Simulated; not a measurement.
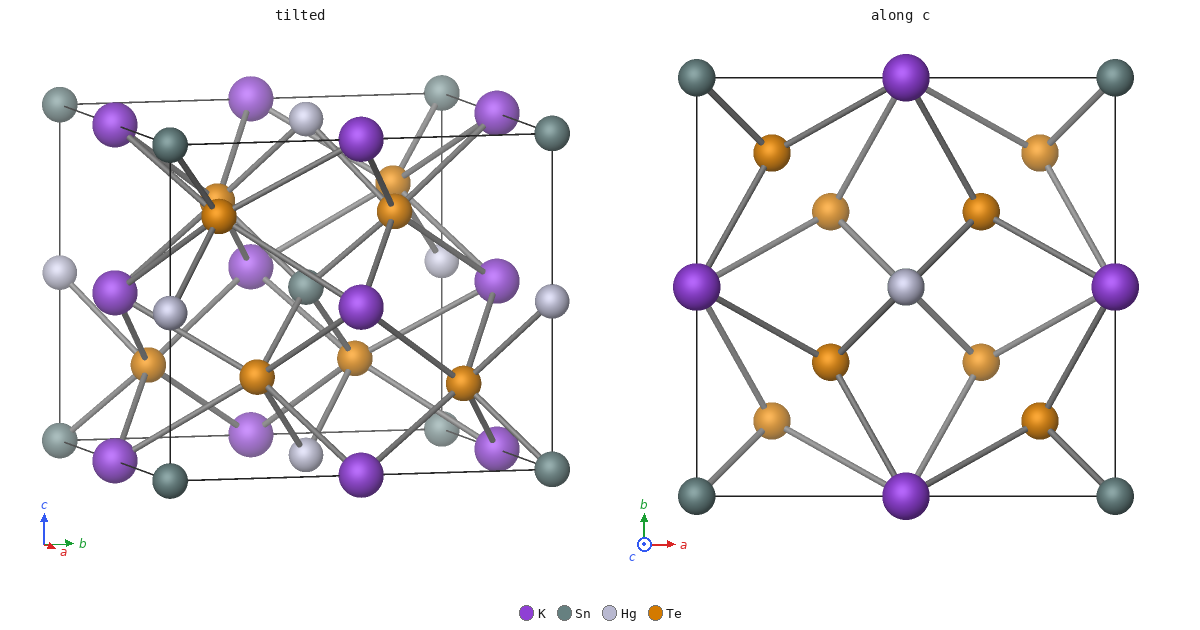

The image is a ball-and-stick drawing of a crystal, viewed slightly off an axis and along the c axis. One conventional unit cell is outlined, and atoms on its boundary appear in each equivalent place.

Q: Count the atoms and give the formula.

A: K2SnHgTe4. The cell holds 4 K, 2 Sn, 2 Hg, 8 Te, counting shared atoms by their share.

Q: Which Bravais lattice does it have?

A: Body-centred tetragonal.

Q: What are the neighbours of Sn?

A: Four Te in a distorted tetrahedral arrangement.

Q: What kind of network do the bonds form?

A: With all bonds counted the structure is a three-dimensional framework. Leaving out the bonds to K, what remains is SnHgTe4 chains along [001].

It goes back to a structure listed in the Materials Project. Earlier steps of the study may have refined or changed the cell and positions. It was set up as input for a calculation with the program.

The PBEsol phonon run behind this was stopped at its time limit after 6.5 min of wall time on 2 threads of Arm Neoverse V2, with a peak memory of 1.8 GiB. The host was shared, and the program was a development build.
